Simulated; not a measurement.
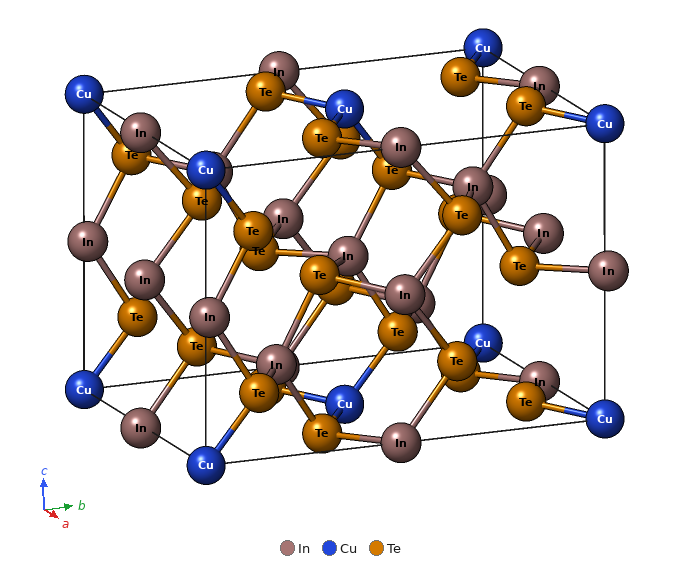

A ball-and-stick rendering, viewed slightly off an axis. The lines enclose the conventional unit cell; boundary atoms appear with their images.

In$_{5}$CuTe$_{8}$, space group C2 (No. 5), a = 8.843 Å, b = 12.527 Å, c = 8.837 Å, α = 90.00°, β = 90.07°, γ = 90.00°. The structure comes from a structure listed in the Materials Project. Earlier steps of the study may have refined or changed the cell and positions. An electronic-structure calculation with the program was run on it.

This one geometry was computed with an electronic-structure code (DFT, plane waves, PAW) at five levels of theory: PBE, PBE0, r2SCAN, HSE06 and PBE with spin-orbit coupling. It was relaxed beforehand with r2SCAN.

How does the band gap change with the level of theory?

PBE with spin-orbit coupling: a gap of 0.11 eV, direct; PBE: a gap of 0.25 eV, direct; r2SCAN: a gap of 0.53 eV, direct; HSE06: a gap of 0.98 eV, direct; PBE0: a gap of 1.62 eV, direct.

Collect the results in a table.

| level | cutoff (eV) | k-mesh of the run's cell | gap (eV) | pressure (GPa) |
| --- | --- | --- | --- | --- |
| PBE | 420 | 4×4×4 | 0.25 | 1.2 |
| PBE0 | 420 | 2×2×2 | 1.62 | -0.2 |
| r2SCAN | 500 | 4×4×4 | 0.53 | 0.0 |
| HSE06 | 420 | 2×2×2 | 0.98 | 0.0 |
| PBE with spin-orbit coupling | 420 | 4×4×4 | 0.11 | 1.3 |

Gaps are taken on the k-mesh, the band path or extra points of each run.

Cost: 5 timed runs behind this (inputs of 14 atoms) needed 13 s to 2.2 min of wall time each (median 17 s), on one NVIDIA H100 GPU, with 2 threads of AMD EPYC 7R13 (Zen 3). Among them: PBE band structure, 13 s; r2SCAN single point, 17 s; HSE06 single point, 2.2 min; PBE0 single point, 2.2 min. The times give a sense of scale, and aren't a controlled comparison. The hosts were shared, and the program was a development build.
